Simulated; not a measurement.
**Run report: TiAl₂, geometry relaxation (part 2 of 2)**

Continued. System: TiAl₂ (slab, 12 atoms in the cell). Method: DFT, PBE, plane waves, PAW, no spin polarisation; cutoff 420 eV, 7×7×1 k-mesh, Methfessel–Paxton smearing of 0.01 eV. The structure derives from an entry of the Crystallography Open Database. The input holds or restrains some coordinates.

Geometry of the input (Å; fractional positions):
```
3.9333  0.0000  0.0000
0.0000  4.0077  0.0000
0.0000  0.0000  27.2539
Al 0.5000  0.0000  0.3119
Al 0.0000  0.5000  0.3119
Ti 0.0000  0.0000  0.3814
Al 0.5000  0.5000  0.3890
Al 0.0000  0.5000  0.4577
Ti 0.5000  0.0000  0.4652
Al 0.0000  0.0000  0.5348
Al 0.5000  0.5000  0.5348
Ti 0.5000  0.0000  0.6043
Al 0.0000  0.5000  0.6119
Al 0.5000  0.5000  0.6806
Ti 0.0000  0.0000  0.6881
```

### The program's output, continued
```
SCF iter   1: F=—  HF=-14300.454083 eV  |F-HF|=—  |Δ(HF+E_count)|=         —  Δρ=5.68e-4  dr2=1.09e-2  ethr=4.04e-4  p=0.018 e·Å  D=7.75e-3 V/Å  ΔV_dip=-0.21 eV  dr2_dipole=3.02e-3  V_vac-E_F(+/−)=4.09/4.30 eV  ⟨swp⟩=2.0  Hψ=1108  notcnv=0  defer=67
efield: sawtooth ramp at fractional position 0.9800 (handed on by an earlier solve), width 0.0400; the density the first Hamiltonian is built on has a dipole p = 0.018 e·Å; the dipole correction subtracts the counter field D = 7.75e-3 V/Å, which shifts the + side's vacuum level by -0.21 eV against the − side's; the planar-averaged density in the ramp window peaks in size at 2.3e-6 e/Å³
preconditioner: auto → LDOS  [metal: Δε(μ)=0.003 eV  Ē_g=4.351 eV  σ=0.010 eV  W_gap=0.24  n_scr=60 (ndim 8)  ℏωp=11.3 eV  f_vac=0.470  D(μ)=11.97/eV (n_scr^D=74)  β→1.0]
SCF iter   2: F=—  HF=-14300.453914 eV  |F-HF|=—  |Δ(HF+E_count)|=   1.70e-4  S|Δr|=    0.00e0  Δρ=3.86e-4  dr2=6.44e-4  ethr=1.52e-5  p=0.019 e·Å  D=7.86e-3 V/Å  ΔV_dip=-0.21 eV  dr2_dipole=1.72e-5  V_vac-E_F(+/−)=4.09/4.30 eV  ⟨swp⟩=2.0  Hψ=962  notcnv=0  defer=92
SCF iter   3: F=—  HF=-14300.453820 eV  |F-HF|=—  |Δ(HF+E_count)|=   9.32e-5  S|Δr|=    0.00e0  Δρ=2.03e-4  dr2=1.49e-3  ethr=8.95e-7  p=0.019 e·Å  D=7.81e-3 V/Å  ΔV_dip=-0.21 eV  dr2_dipole=5.77e-4  V_vac-E_F(+/−)=4.09/4.30 eV  ⟨swp⟩=2.5  Hψ=1355  notcnv=0  defer=93
SCF iter   4: F=—  HF=-14300.453796 eV  |F-HF|=—  |Δ(HF+E_count)|=   2.49e-5  S|Δr|=    0.00e0  Δρ=8.17e-5  dr2=2.41e-4  ethr=8.95e-7  p=0.019 e·Å  D=7.97e-3 V/Å  ΔV_dip=-0.22 eV  dr2_dipole=1.03e-5  V_vac-E_F(+/−)=4.09/4.30 eV  ⟨swp⟩=1.3  Hψ=680  notcnv=0  defer=93
SCF iter   5: F=—  HF=-14300.453791 eV  |F-HF|=—  |Δ(HF+E_count)|=   4.13e-6  S|Δr|=    0.00e0  Δρ=3.38e-5  dr2=1.70e-5  ethr=3.34e-7  p=0.019 e·Å  D=7.96e-3 V/Å  ΔV_dip=-0.22 eV  dr2_dipole=9.36e-6  V_vac-E_F(+/−)=4.08/4.30 eV  ⟨swp⟩=1.6  Hψ=698  notcnv=0  defer=93
SCF iter   6: F=—  HF=-14300.454270 eV  |F-HF|=—  |Δ(HF+E_count)|=   4.79e-4  S|Δr|=    0.00e0  Δρ=2.29e-5  dr2=7.81e-6  ethr=2.36e-8  p=0.019 e·Å  D=8.02e-3 V/Å  ΔV_dip=-0.22 eV  dr2_dipole=2.30e-7  V_vac-E_F(+/−)=4.08/4.30 eV  ⟨swp⟩=2.2  Hψ=892  notcnv=0  defer=93
SCF iter   7: F=—  HF=-14300.454270 eV  |F-HF|=—  |Δ(HF+E_count)|=   8.48e-8  S|Δr|=    0.00e0  Δρ=9.78e-6  dr2=9.84e-7  ethr=1.08e-8  p=0.019 e·Å  D=8.02e-3 V/Å  ΔV_dip=-0.22 eV  dr2_dipole=2.35e-7  V_vac-E_F(+/−)=4.08/4.30 eV  ⟨swp⟩=2.1  Hψ=842  notcnv=0  defer=93
SCF iter   8: F=—  HF=-14300.454270 eV  |F-HF|=—  |Δ(HF+E_count)|=   5.03e-8  S|Δr|=    0.00e0  Δρ=3.68e-6  dr2=1.93e-7  ethr=1.37e-9  p=0.019 e·Å  D=8.04e-3 V/Å  ΔV_dip=-0.22 eV  dr2_dipole=3.45e-8  V_vac-E_F(+/−)=4.08/4.30 eV  ⟨swp⟩=2.4  Hψ=892  notcnv=0  defer=93
SCF iter   9: F=-14300.454270 eV  HF=-14300.454270 eV  |F-HF|=2.25e-8  |Δ(HF+E_count)|=   4.95e-8  S|Δr|=    0.00e0  Δρ=1.79e-6  dr2=5.09e-8  ethr=1.39e-10  p=0.019 e·Å  D=8.06e-3 V/Å  ΔV_dip=-0.22 eV  dr2_dipole=2.24e-9  V_vac-E_F(+/−)=4.08/4.30 eV  ⟨swp⟩=11.4  Hψ=3250  notcnv=0
SCF 4 converged in 9 iterations: F = -14300.454270 eV  dr2 = 5.09e-8
relax step   4: F+E_penalty+E_count = -14300.45427000 eV  Δ(F+E_penalty+E_count) = -4.540e-4 eV  max|allowed force component| = 1.199e-2 eV/Å  Δτ_max = 0.0124 Å  (9 SCF iters, accepted)
```

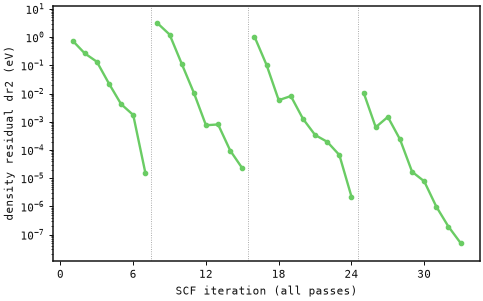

Figure 1. Convergence of the self-consistent field: density residual dr2 against the SCF iteration. The dotted lines part the SCF passes of the relaxation: geometry steps, rejected trials and re-solves on a re-selected basis. The passes take 7, 8, 9 and 9 iterations.

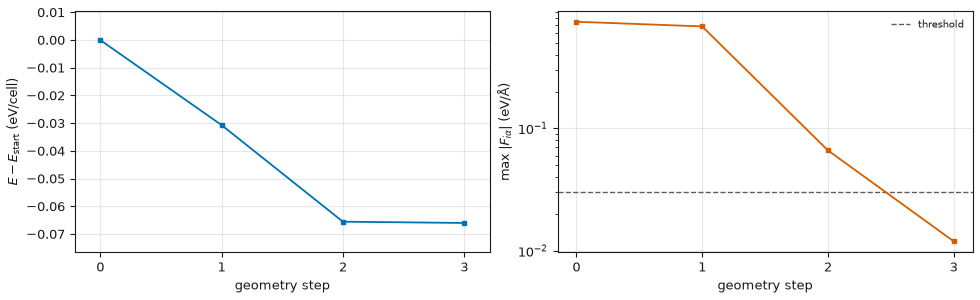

Figure 2. Progress of the restrained relaxation, step by step (the first geometry is step 0 here and step 1 in the log).

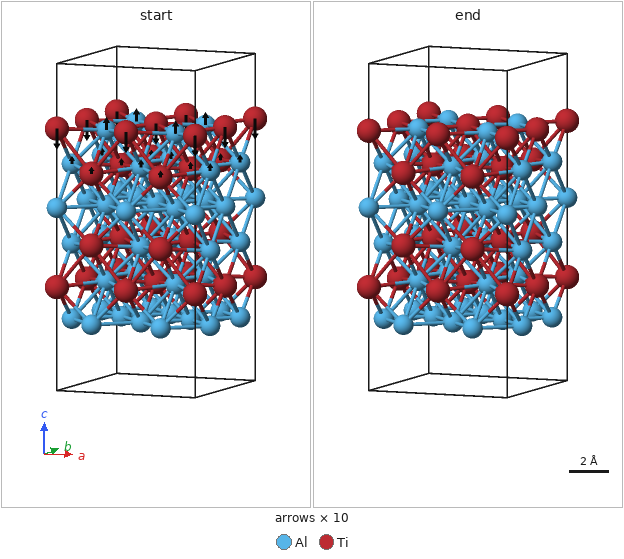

Figure 3. Before (left) and after (right) the restrained relaxation, at one scale (ball-and-stick view of the 2 × 2 repeat of the cell, with the vacuum cut short, seen slightly off an axis). The black arrows give the displacements, magnified 10 times. Over 3 geometry steps the energy falls by 66.0 meV per cell of the calculation. Largest force component left free by the constraints: 0.74 eV/Å at the start, 0.012 eV/Å at the end. Ti12 moves most: 0.11 Å. Largest moves by element: Ti 0.11 Å, Al 0.07 Å. The cell stays as it was. Among the contacts that change: Ti9–Ti12 3.014 → 2.903 Å, Al10–Ti12 2.887 → 2.779 Å, Al8–Al10 2.878 → 2.903 Å, Ti9–Al11 2.887 → 2.911 Å. (Atoms are counted from 1 in the order of the input.)

```
SCF converged after 9 iterations
Stability not checked: this state was not tested for a lower state beside it, because cold or Methfessel-Paxton smearing, or corrected tetrahedra, fill the levels in a way that the test cannot read (fill_not_monotonic; see scf.lower_state_search)
Free energy (F): -14300.454270 eV
Harris-Foulkes:  -14300.454270 eV  (|F-HF|=2.25e-8)
Internal energy: -14300.454177 eV  (E = F + TS)
E sigma→0 (E₀):  -14300.454247 eV
Entropy (-TS):   -0.000093 eV (-0.008 meV/atom)
Fermi energy:    2.285676 eV
Step filling:    the computed levels leave a gap of 0.0027 eV = 0.3 smearing widths at the electron count; against every level under it full and every level over it empty, smearing changes F+E_penalty+E_count by -0.103 meV and its σ→0 estimate by -0.080 meV
Dipole field:    D = 0.008099 V/Å  (p = 0.019228 e·Å, saw-weighted, corrected)
Work function:   Φ+ = 4.0819 eV   Φ− = 4.3026 eV
Levels:          The Fermi level and band energies are counted from a zero that moves with the ramp; work functions are not
--- Per-component energies (eV) ---
  E_band       = -1205.943977
  E_kinetic    = 1269.479614
  E_local      = -48078.077795  (includes V_loc(G=0)·N_el)
  E_nonlocal   = 119.756410
  E_hartree    = 23457.787621
  E_xc         = -705.523689
  E_vxc        = -716.331898  (∫ρ·V_xc dr)
  E_paw        = -7931.888418  (= ΣΔE_a)
  E_vpaw       = -716.054193  (= ΣTr[D̂ρ^β])
  E_aug_tail   = 0.000472  (compensation charges beyond the density's cutoff)
  E_efield     = 0.000078  (sawtooth field / dipole correction)
  E_vefield    = -0.253229  (∫n·V_field dr)
  E_ewald      = 17568.011530
  E_smearing   = -0.000093  (= −TS)
  E_closure    = -0.000000  (closes the sum)
  Σ components = -14300.454270   (vs F -14300.454270, Δ=0.00e0)
--- Forces (eV/Å), atoms counted from 1 ---
  atom   1  Al     0.00000000     0.00000000    -0.10442947
  atom   2  Al     0.00000000     0.00000000    -0.08701734
  atom   3  Ti     0.00000000     0.00000000     0.21479540
  atom   4  Al     0.00000000     0.00000000    -0.09244598
  atom   5  Al     0.00000000     0.00000000     0.03190187
  atom   6  Ti     0.00000000     0.00000000     0.03427534
  atom   7  Al     0.00000000     0.00000000    -0.00375229
  atom   8  Al     0.00000000     0.00000000    -0.00565513
  atom   9  Ti     0.00000000     0.00000000     0.01198822
  atom  10  Al     0.00000000     0.00000000     0.00120099
  atom  11  Al     0.00000000     0.00000000     0.00291089
  atom  12  Ti     0.00000000     0.00000000    -0.00381817
  max |Σ_I F_I| component: 4.57e-5 eV/Å
--- Band table (eV; the first three rows and the last of 16) ---
  k-point 0: bands = ["-54.6452", "-54.3985", "-54.3721", "-54.3141", "-31.0656", "-30.8525", "-30.8481", "-30.7582", "-30.7284", "-30.7070", "-30.6978", "-30.6950", "-30.6011", "-30.5637", "-30.5457", "-30.5288", "-7.4170", "-6.6414", "-5.4768", "-4.2248", "-2.6302", "-1.1607", "0.1015", "0.3994", "0.4548", "0.6319", "0.6906", "0.9771", "1.2123", "1.4309", "1.6414", "1.6480", "1.6612", "1.7597", "1.8127", "1.8413", "2.5995", "2.6483", "2.6668", "2.9289", "3.0799", "3.3543", "3.3861", "3.5957", "3.9198", "3.9985", "4.0624", "4.6249"]
  k-point 1: bands = ["-54.6450", "-54.3983", "-54.3720", "-54.3140", "-31.0653", "-30.8523", "-30.8509", "-30.7616", "-30.7313", "-30.7100", "-30.6975", "-30.6948", "-30.6009", "-30.5635", "-30.5455", "-30.5285", "-7.2270", "-6.4552", "-5.3019", "-4.0875", "-2.4757", "-1.2604", "-0.8927", "-0.4559", "0.1784", "0.5780", "0.7487", "0.7863", "1.2381", "1.4377", "1.5528", "1.5693", "1.6168", "1.8561", "1.9405", "2.2874", "2.4541", "2.7924", "2.9507", "3.0108", "3.0709", "3.2224", "3.3578", "3.8532", "3.9200", "3.9650", "4.2691", "4.4239"]
  k-point 2: bands = ["-54.6448", "-54.3981", "-54.3717", "-54.3137", "-31.0648", "-30.8573", "-30.8519", "-30.7691", "-30.7376", "-30.7166", "-30.6967", "-30.6942", "-30.6005", "-30.5629", "-30.5450", "-30.5279", "-6.6724", "-5.9134", "-4.8131", "-3.7476", "-2.7707", "-2.2331", "-1.7840", "-0.8333", "-0.6449", "0.0968", "0.4705", "0.7350", "1.1053", "1.1967", "1.3725", "1.4982", "1.7397", "2.2545", "2.3396", "2.5275", "2.8425", "2.8502", "2.9467", "2.9505", "3.2202", "3.2688", "3.6010", "3.7060", "3.9030", "4.0504", "4.2577", "4.4477"]
  k-point 15: bands = ["-54.6428", "-54.3870", "-54.3810", "-54.3140", "-31.0685", "-30.8768", "-30.8569", "-30.7613", "-30.7520", "-30.7265", "-30.7232", "-30.7074", "-30.5851", "-30.5641", "-30.5591", "-30.5128", "-4.3717", "-3.7266", "-3.0723", "-2.8993", "-2.8320", "-2.4071", "-2.2420", "-2.0163", "-1.3978", "-1.0452", "-0.6552", "-0.3136", "-0.2774", "0.3092", "0.6577", "0.7307", "1.1422", "1.2195", "1.8004", "1.8751", "2.3076", "2.4552", "2.6326", "2.9076", "3.1844", "3.5419", "3.6553", "3.6892", "3.7601", "3.8902", "3.9306", "3.9787"]
--- Relaxed structure (4 steps of the walk, 4 accepted, 0 SCFs on fresh bases) ---
  F+E_penalty+E_count = -14300.45427000 eV   max|allowed force component| = 1.199e-2 eV/Å
  atoms:
    - { symbol: Al, position: [0.5, 0.0, 0.31188176379999993] }
    - { symbol: Al, position: [0.0, 0.5, 0.31188176379999993] }
    - { symbol: Ti, position: [0.0, 0.0, 0.3814333797] }
    - { symbol: Al, position: [0.5, 0.5, 0.38896209949999994] }
    - { symbol: Al, position: [0.0, 0.5, 0.45769547219999995] }
    - { symbol: Ti, position: [0.5, 0.0, 0.4652241919999999] }
    - { symbol: Al, position: [0.0, 0.0, 0.5351839343005148] }
    - { symbol: Al, position: [0.5, 0.5, 0.5350711088545979] }
    - { symbol: Ti, position: [0.5, 0.0, 0.6056671203655488] }
    - { symbol: Al, position: [0.0, 0.5, 0.613400791879445] }
    - { symbol: Al, position: [0.5, 0.5, 0.6831597752298281] }
    - { symbol: Ti, position: [0.0, 0.0, 0.6840321859309698] }
```

### Trajectory as extended XYZ (Å, eV, eV/Å), 4 frames, from step=1 to step=4
```
12
Lattice="3.9333 0.0000 0.0000 0.0000 4.0077 0.0000 0.0000 0.0000 27.2539" Properties=species:S:1:pos:R:3:forces:R:3 step=1 energy=-14300.38828
Al    1.9666    0.0000    8.5000    0.0000   0.0000  -0.1103
Al    0.0000    2.0039    8.5000    0.0000   0.0000  -0.0967
Ti    0.0000    0.0000   10.3956    0.0000   0.0000   0.2226
Al    1.9666    2.0039   10.6007    0.0000   0.0000  -0.0932
Al    0.0000    2.0039   12.4740    0.0000   0.0000  -0.0105
Ti    1.9666    0.0000   12.6792    0.0000   0.0000  -0.0096
Al    0.0000    0.0000   14.5747    0.0000   0.0000  -0.0425
Al    1.9666    2.0039   14.5747    0.0000   0.0000  -0.0678
Ti    1.9666    0.0000   16.4703    0.0000   0.0000   0.3761
Al    0.0000    2.0039   16.6755    0.0000   0.0000   0.3394
Al    1.9666    2.0039   18.5487    0.0000   0.0000   0.2350
Ti    0.0000    0.0000   18.7539    0.0000   0.0000  -0.7430
12
Lattice="3.9333 0.0000 0.0000 0.0000 4.0077 0.0000 0.0000 0.0000 27.2539" Properties=species:S:1:pos:R:3:forces:R:3 step=2 energy=-14300.41896
Al    1.9666    0.0000    8.5000    0.0000   0.0000  -0.1081
Al    0.0000    2.0039    8.5000    0.0000   0.0000  -0.0899
Ti    0.0000    0.0000   10.3956    0.0000   0.0000   0.2219
Al    1.9666    2.0039   10.6007    0.0000   0.0000  -0.0908
Al    0.0000    2.0039   12.4740    0.0000   0.0000   0.0496
Ti    1.9666    0.0000   12.6792    0.0000   0.0000   0.0430
Al    0.0000    0.0000   14.5925    0.0000   0.0000   0.0290
Al    1.9666    2.0039   14.5884    0.0000   0.0000   0.0028
Ti    1.9666    0.0000   16.5323    0.0000   0.0000  -0.4894
Al    0.0000    2.0039   16.7285    0.0000   0.0000  -0.2735
Al    1.9666    2.0039   18.6123    0.0000   0.0000   0.0263
Ti    0.0000    0.0000   18.5540    0.0000   0.0000   0.6806
12
Lattice="3.9333 0.0000 0.0000 0.0000 4.0077 0.0000 0.0000 0.0000 27.2539" Properties=species:S:1:pos:R:3:forces:R:3 step=3 energy=-14300.45382
Al    1.9666    0.0000    8.5000    0.0000   0.0000  -0.1048
Al    0.0000    2.0039    8.5000    0.0000   0.0000  -0.0876
Ti    0.0000    0.0000   10.3956    0.0000   0.0000   0.2162
Al    1.9666    2.0039   10.6007    0.0000   0.0000  -0.0918
Al    0.0000    2.0039   12.4740    0.0000   0.0000   0.0382
Ti    1.9666    0.0000   12.6792    0.0000   0.0000   0.0454
Al    0.0000    0.0000   14.5889    0.0000   0.0000  -0.0036
Al    1.9666    2.0039   14.5835    0.0000   0.0000   0.0137
Ti    1.9666    0.0000   16.5110    0.0000   0.0000  -0.0158
Al    0.0000    2.0039   16.7300    0.0000   0.0000  -0.0662
Al    1.9666    2.0039   18.6251    0.0000   0.0000   0.0038
Ti    0.0000    0.0000   18.6405    0.0000   0.0000   0.0528
12
Lattice="3.9333 0.0000 0.0000 0.0000 4.0077 0.0000 0.0000 0.0000 27.2539" Properties=species:S:1:pos:R:3:forces:R:3 step=4 energy=-14300.45427
Al    1.9666    0.0000    8.5000    0.0000   0.0000  -0.1044
Al    0.0000    2.0039    8.5000    0.0000   0.0000  -0.0870
Ti    0.0000    0.0000   10.3956    0.0000   0.0000   0.2148
Al    1.9666    2.0039   10.6007    0.0000   0.0000  -0.0924
Al    0.0000    2.0039   12.4740    0.0000   0.0000   0.0319
Ti    1.9666    0.0000   12.6792    0.0000   0.0000   0.0343
Al    0.0000    0.0000   14.5859    0.0000   0.0000  -0.0038
Al    1.9666    2.0039   14.5828    0.0000   0.0000  -0.0057
Ti    1.9666    0.0000   16.5068    0.0000   0.0000   0.0120
Al    0.0000    2.0039   16.7176    0.0000   0.0000   0.0012
Al    1.9666    2.0039   18.6188    0.0000   0.0000   0.0029
Ti    0.0000    0.0000   18.6426    0.0000   0.0000  -0.0038
```

Time and hardware: a run of the calculation behind this (12 atoms in its input) took 37 s of wall time on 4 threads of Intel Xeon Platinum 8375C (Ice Lake), with a peak memory of 1 GiB. Command: `dft run input.yaml --threads 4 --pin off --max-ram 10240MiB --backend cpu --events-out ev --progress --plain --runs-dir out`. The host was shared with other jobs. The program was a development build.
